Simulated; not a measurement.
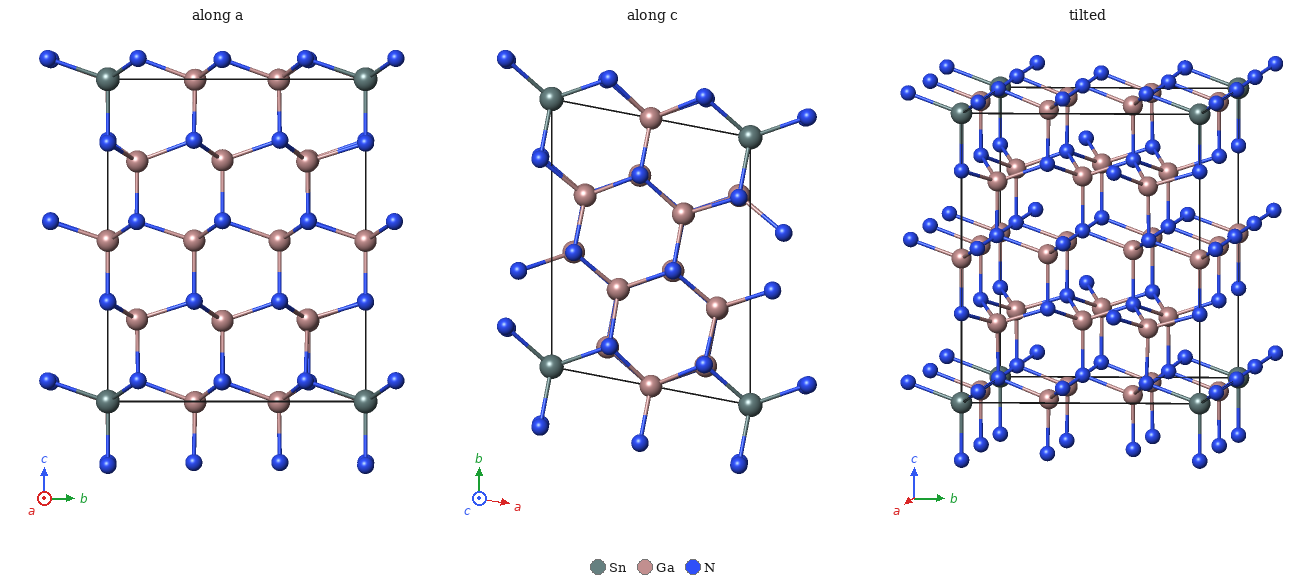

Shown here is a ball-and-stick view of the crystal, taken along the a axis, along the c axis and slightly off an axis. The frame is the cell (the run's own, in a reduced setting); atoms at its boundary are shown with their periodic copies. Some neighbours outside the box are added.

The bonds drawn are Ga–N up to 2.44 Å, N–Sn up to 2.73 Å (cut-off distances).

The composition is Ga23SnN24.

What is the coordination of Ga?

Each Ga has four N in a tetrahedral arrangement.

What is the coordination of Sn?

Four N in a tetrahedral arrangement.

What is the topology of the bonding, in broad terms?

The bonds build a three-dimensional framework.

The cell started as a structure as deposited in the Crystallography Open Database, repeated into a supercell with a point defect put in. The atoms were relaxed in a fixed cell with the program, DFT, PBE, plane-wave PAW, scalar-relativistic.

At this level of theory the cell isn't at rest (compressed, at 11 GPa), so its distances can differ from those at equilibrium, the more so the softer the solid.

A run of the calculation behind this (48 atoms in its input) took 6.6 min on 4 threads of Arm Neoverse V1, with a peak memory of 4.3 GiB. Launch command: `dft run input.yaml --threads 4 --pin off --max-ram 8192MiB --backend cpu --events-out ev --progress --plain --runs-dir out`. The host was shared, and the program was a development build.
